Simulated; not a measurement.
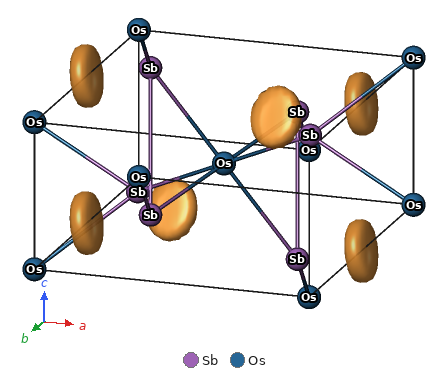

Figure. Sb₂Os. Isosurface of the ELF at 0.6 (orange), seen at an oblique angle. Only the valence region is drawn (cores and ρ < 0.01 e/Å³ removed). Sticks mark near contacts.

Space group Pnnm; changed on purpose from its base cell (volume × 0.94, shape and atoms relaxed); computed pressure about 10 GPa in this cell; computed without spin polarisation.

All numbers below come from DFT LDA, scalar-relativistic, plane waves, PAW.

Question: Describe the localisation domains.

Answer: The ELF exceeds this value in two regions between bonded Sb–Sb atoms (shared pairs), counted in one cell of 6 atoms. Any copies at cell faces, edges or corners count once.

Values along some short contacts:
Sb–Os (2.56 Å): the ELF is about 0.45 at the midpoint. Sb–Sb (2.79 Å): the ELF peaks at about 0.75 between the atoms.

Question: Metal or insulator at this level of theory?

Answer: It is gapped, with a Kohn–Sham gap of 0.32 eV at the computed k-points (the band edges may lie off the mesh, which would make the gap smaller).

A run of the LDA fixed-volume relaxation behind this (6 atoms in its input) took 3.6 min of wall time on one thread of Arm Neoverse V2, with a peak memory of 0.72 GiB. The host was shared with other jobs. The program was a development build.
